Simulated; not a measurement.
SrTiO3: geometry relaxation (part 2 of 2)

Continued. System: SrTiO3 (5 atoms in the cell). Method: DFT PBE, scalar-relativistic, plane waves, PAW, no spin polarisation; cutoff 420 eV, 6×6×6 k-mesh, Gaussian smearing of 0.02 eV. The structure derives from a Materials Project entry.

Geometry of the input (Å; fractional positions):
```
3.9127  0.0000  0.0000
0.0000  3.9127  0.0000
0.0000  0.0000  3.9127
Sr 0.0000  0.0000  0.0000
Ti 0.5000  0.5000  0.5000
O  0.5000  0.0000  0.5000
O  0.5000  0.5000  0.0000
O  0.0000  0.5000  0.5000
```

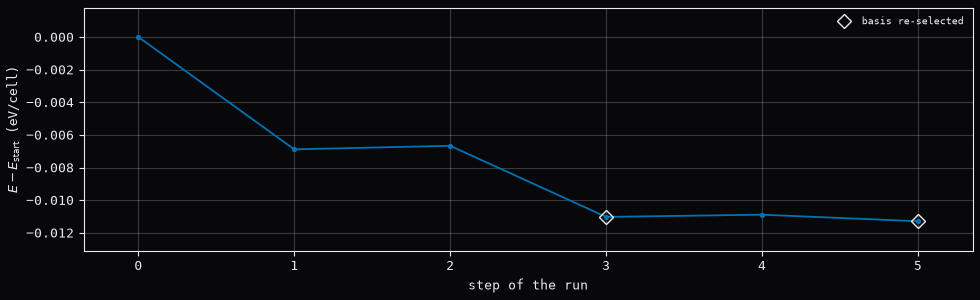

Figure 1. Progress of the relaxation, step by step (the first geometry is step 0 here and step 1 in the log).

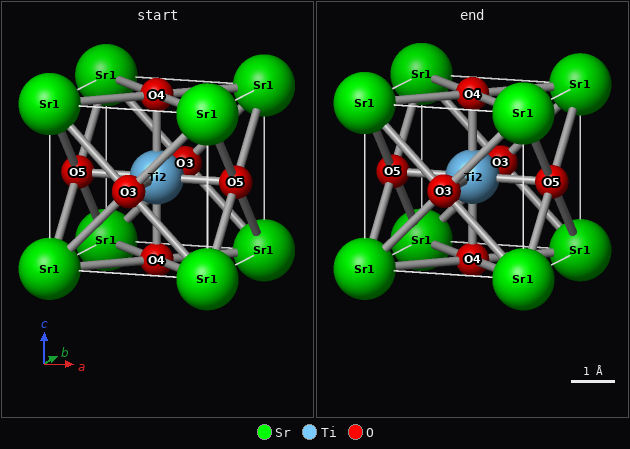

Figure 2. Before (left) and after (right) the relaxation, at one scale (ball-and-stick view of the cell of the calculation, seen slightly off an axis). Over 3 geometry steps the energy falls by 10.9 meV per cell of the calculation. All forces vanish by symmetry, so only the cell relaxes. The pressure goes from 3.22 to 0.01 GPa. No atom moves by more than 0.005 Å relative to the cell. The drawn cell changes as follows: a = b = c 3.913 → 3.936 Å (+0.6 %); the volume changes by +1.8 %. Among the contacts that change: Sr1–O3 2.767 → 2.783 Å, Ti2–O3 1.956 → 1.968 Å. The space group stays Pm-3m (No. 221). The energy change given includes the shifts at the re-selections in mid-walk, which come without any move. A last SCF at the same geometry on a re-selected plane-wave basis shifts the energy by −0.4 meV per cell of the calculation. (Atoms are counted from 1 in the order of the input.)

```
basis re-selected at this cell: Δ(F+E_penalty+E_count) = -4.014e-4 eV, ΔP = +0.002 GPa vs the last step (what re-selecting the basis moved, of the pressure what is left beyond the Pulay correction that the steps carried, after the strain that the cell walked since its last selection, with what the two solves' SCF thresholds leave and, on support functions, any second-order correction that the steps lacked; it is no measure of the basis error at this ecutwfc). This SCF's stress stands 5.59e-3 GPa from its target on what of the cell is left free (relax.cell.stress_tol is 5.00e-2 GPa) and its largest allowed force component is 3.69e-29 eV/Å (relax.f_tol is 5.00e-3 eV/Å): within both
SCF converged after 6 iterations
Free energy (F): -7754.487047 eV
Harris-Foulkes:  -7754.487047 eV  (|F-HF|=5.46e-12)
Internal energy: -7754.487047 eV  (E = F + TS)
E sigma→0 (E₀):  -7754.487047 eV
Fermi energy:    10.579628 eV
--- Per-component energies (eV) ---
  E_band       = -218.272167
  E_kinetic    = 1045.747593
  E_local      = -2414.608853  (includes V_loc(G=0)·N_el)
  E_nonlocal   = 347.836672
  E_hartree    = 844.074849
  E_xc         = -495.949613
  E_vxc        = -571.535972  (∫ρ·V_xc dr)
  E_paw        = -4213.381960  (= ΣΔE_a)
  E_vpaw       = -313.868727  (= ΣTr[D̂ρ^β])
  E_aug_tail   = 0.007474  (compensation charges beyond the density's cutoff)
  E_ewald      = -2868.213209
  E_smearing   = -0.000000  (= −TS)
  E_closure    = 0.000000  (closes the sum)
  Σ components = -7754.487047   (vs F -7754.487047, Δ=0.00e0)
--- Forces (eV/Å), atoms counted from 1 ---
  atom   1  Sr     0.00000000    -0.00000000    -0.00000000
  atom   2  Ti     0.00000000     0.00000000     0.00000000
  atom   3  O      0.00000000    -0.00000000    -0.00000000
  atom   4  O      0.00000000    -0.00000000     0.00000000
  atom   5  O      0.00000000     0.00000000     0.00000000
  max |Σ_I F_I| component: 4.37e-29 eV/Å
--- Stress (GPa, compression-positive) ---
        0.005588      -0.000000       0.000000
       -0.000000       0.005588      -0.000000
        0.000000      -0.000000       0.005588
  P = ⅓ Tr σ = 0.0056 GPa (0.056 kbar)
--- Band table (eV; the first three rows and the last of 20) ---
  k-point 0: bands = ["-46.8350", "-23.1298", "-23.0801", "-23.0801", "-23.0801", "-7.6713", "-6.7086", "-6.7086", "-5.1174", "-5.1174", "-5.1174", "6.8672", "6.8672", "6.8672", "8.5274", "8.5274", "8.5274", "9.3007", "9.3007", "9.3007", "11.5000", "11.5000", "11.5000", "13.8360", "13.8360"]
  k-point 1: bands = ["-46.8347", "-23.1637", "-23.0794", "-23.0794", "-23.0566", "-7.6859", "-6.7071", "-6.6995", "-5.1067", "-5.1067", "-4.9528", "6.5276", "6.8555", "6.8555", "8.2010", "8.2010", "8.3103", "8.5659", "9.1570", "9.1570", "11.5373", "12.0487", "12.0487", "13.8394", "14.5574"]
  k-point 2: bands = ["-46.8342", "-23.2097", "-23.0781", "-23.0781", "-23.0312", "-7.7964", "-6.6812", "-6.5479", "-5.0850", "-5.0850", "-4.6827", "5.8049", "6.8511", "6.8511", "7.5895", "7.6389", "7.6389", "7.9298", "8.9965", "8.9965", "11.6146", "12.9392", "12.9392", "13.8443", "15.5604"]
  k-point 19: bands = ["-46.8317", "-23.1373", "-23.1373", "-23.1373", "-23.0756", "-6.3861", "-6.3861", "-6.3861", "-5.3593", "-5.3593", "-5.3593", "5.0880", "5.5859", "5.5859", "6.0057", "6.0057", "6.0057", "9.6593", "9.6593", "9.6593", "13.9960", "13.9960", "13.9960", "16.5425", "16.5425"]
--- Relaxed structure (4 steps of the walk, 4 accepted, 2 SCFs on fresh bases) ---
  F+E_penalty+E_count = -7754.48704685 eV   max|allowed force component| = 3.692e-29 eV/Å   (the final SCF, on the basis selected at the relaxed cell)
  cell:  # Å, volume = 60.9971 Å³
    - [3.9364351354264135, -3.05941996374014e-35, 6.419766481290786e-35]
    - [-9.479186445030926e-35, 3.9364351354264135, 3.209883240645393e-35]
    - [6.419766481290786e-35, 3.209883240645393e-35, 3.9364351354264135]
  atoms:
    - { symbol: Sr, position: [9.325359069870692e-37, -2.563672601053039e-38, 2.5636725965902656e-38] }
    - { symbol: Ti, position: [0.49999999999999994, 0.49999999999999994, 0.49999999999999994] }
    - { symbol: O, position: [0.49999999999999994, 1.0254690387575915e-37, 0.49999999999999994] }
    - { symbol: O, position: [0.49999999999999994, 0.49999999999999994, -3.8455088948387224e-38] }
    - { symbol: O, position: [-5.8964469722033086e-37, 0.49999999999999994, 0.49999999999999994] }
```

## Trajectory as extended XYZ (Å, eV, eV/Å), 6 frames, from step=1 to step=6
```
5
Lattice="3.9127 0.0000 0.0000 0.0000 3.9127 0.0000 0.0000 0.0000 3.9127" Properties=species:S:1:pos:R:3:forces:R:3 step=1 energy=-7754.47575 pressure_GPa=3.22
Sr    0.0000    0.0000    0.0000    0.0000   0.0000   0.0000
Ti    1.9564    1.9564    1.9564    0.0000   0.0000   0.0000
O     1.9564    0.0000    1.9564    0.0000   0.0000   0.0000
O     1.9564    1.9564    0.0000    0.0000   0.0000   0.0000
O     0.0000    1.9564    1.9564    0.0000   0.0000   0.0000
5
Lattice="3.9338 0.0000 0.0000 0.0000 3.9338 0.0000 0.0000 0.0000 3.9338" Properties=species:S:1:pos:R:3:forces:R:3 step=2 energy=-7754.48264 pressure_GPa=0.23
Sr    0.0000    0.0000    0.0000    0.0000   0.0000   0.0000
Ti    1.9669    1.9669    1.9669    0.0000   0.0000   0.0000
O     1.9669    0.0000    1.9669    0.0000   0.0000   0.0000
O     1.9669    1.9669    0.0000    0.0000   0.0000   0.0000
O     0.0000    1.9669    1.9669    0.0000   0.0000   0.0000
5
Lattice="3.9355 0.0000 0.0000 0.0000 3.9355 0.0000 0.0000 0.0000 3.9355" Properties=species:S:1:pos:R:3:forces:R:3 step=3 energy=-7754.48242 pressure_GPa=0.01
Sr    0.0000    0.0000    0.0000    0.0000   0.0000   0.0000
Ti    1.9677    1.9677    1.9677    0.0000   0.0000   0.0000
O     1.9677    0.0000    1.9677    0.0000   0.0000   0.0000
O     1.9677    1.9677    0.0000    0.0000   0.0000   0.0000
O     0.0000    1.9677    1.9677    0.0000   0.0000   0.0000
5
Lattice="3.9355 0.0000 0.0000 0.0000 3.9355 0.0000 0.0000 0.0000 3.9355" Properties=species:S:1:pos:R:3:forces:R:3 step=4 energy=-7754.48678 pressure_GPa=0.13
Sr    0.0000    0.0000    0.0000    0.0000   0.0000   0.0000
Ti    1.9677    1.9677    1.9677    0.0000   0.0000   0.0000
O     1.9677    0.0000    1.9677    0.0000   0.0000   0.0000
O     1.9677    1.9677    0.0000    0.0000   0.0000   0.0000
O     0.0000    1.9677    1.9677    0.0000   0.0000   0.0000
5
Lattice="3.9364 0.0000 0.0000 0.0000 3.9364 0.0000 0.0000 0.0000 3.9364" Properties=species:S:1:pos:R:3:forces:R:3 step=5 energy=-7754.48664 pressure_GPa=0.00
Sr    0.0000    0.0000    0.0000    0.0000   0.0000   0.0000
Ti    1.9682    1.9682    1.9682    0.0000   0.0000   0.0000
O     1.9682    0.0000    1.9682    0.0000   0.0000   0.0000
O     1.9682    1.9682    0.0000    0.0000   0.0000   0.0000
O     0.0000    1.9682    1.9682    0.0000   0.0000   0.0000
5
Lattice="3.9364 0.0000 0.0000 0.0000 3.9364 0.0000 0.0000 0.0000 3.9364" Properties=species:S:1:pos:R:3:forces:R:3 step=6 energy=-7754.48705 pressure_GPa=0.01
Sr    0.0000    0.0000    0.0000    0.0000   0.0000   0.0000
Ti    1.9682    1.9682    1.9682    0.0000   0.0000   0.0000
O     1.9682    0.0000    1.9682    0.0000   0.0000   0.0000
O     1.9682    1.9682    0.0000    0.0000   0.0000   0.0000
O     0.0000    1.9682    1.9682    0.0000   0.0000   0.0000
```

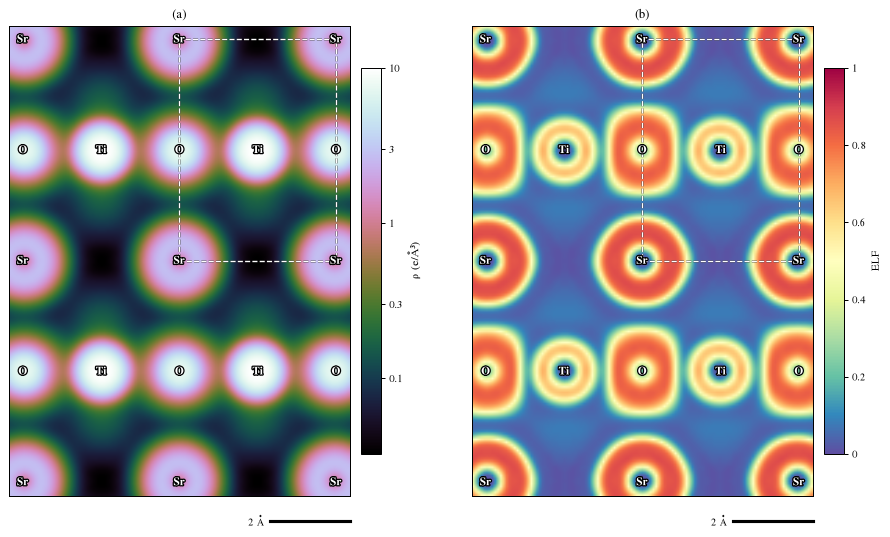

Figure 3. (a) valence charge density (pseudo); (b) electron localisation function on the (101̄) plane of the conventional cell. The section cuts through Sr, Ti and O sites. Ti–O (1.97 Å): ρ is about 0.68 e/Å³ halfway; the ELF is about 0.20 at the midpoint. Sr–O (2.78 Å): ρ at the midpoint is about 0.14 e/Å³; the ELF is about 0.05 at the midpoint, as expected for ionic bonding with no shared pair. Away from the nuclei the density in this plane falls to 0.03 e/Å³ at its lowest. The strong features right at Sr and Ti lie inside the PAW spheres (semicore, d or f shells) and say nothing about bonding. In a PAW calculation such maps are meaningful between the atoms, not at the nuclei.

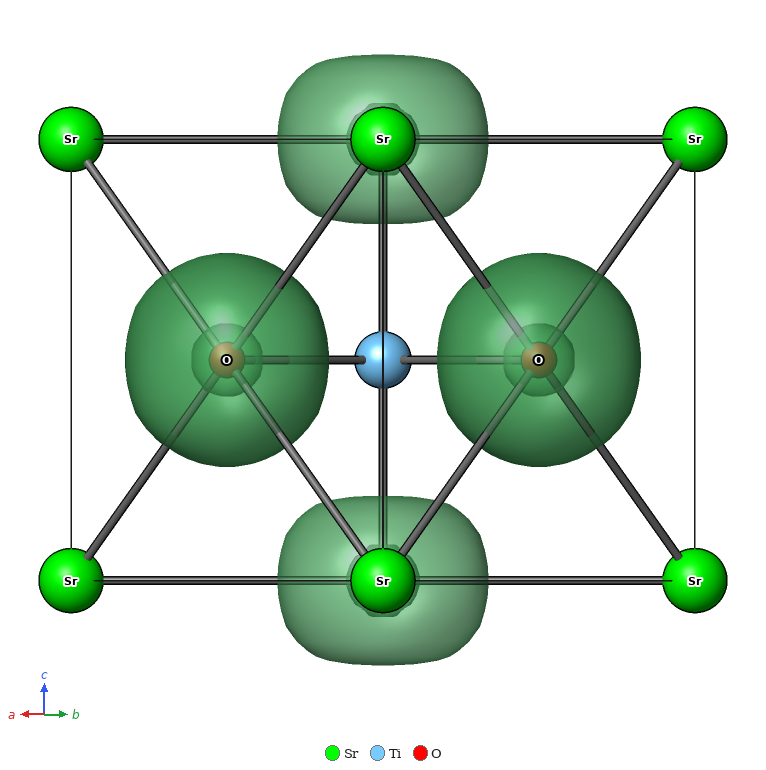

Figure 4. Isosurface of the ELF at 0.65 (green), seen along [110]. Core shells and regions of very low density are left out. Sticks mark near contacts. The outline is the cell set on symmetry axes. Profiles from the grid: Ti–O (1.97 Å): the ELF is about 0.20 at the midpoint.

Cost: the PBE cell relaxation behind this (5 atoms in its input) took 3 s of wall time on 8 threads of Arm Neoverse V1, with a peak memory of 0.42 GiB. Command: `dft run input.yaml --threads 8 --pin off --max-ram 16384MiB --backend cpu --events-out ev --progress --plain --runs-dir out`. The host was shared, so the time is rough. The program was a development build.
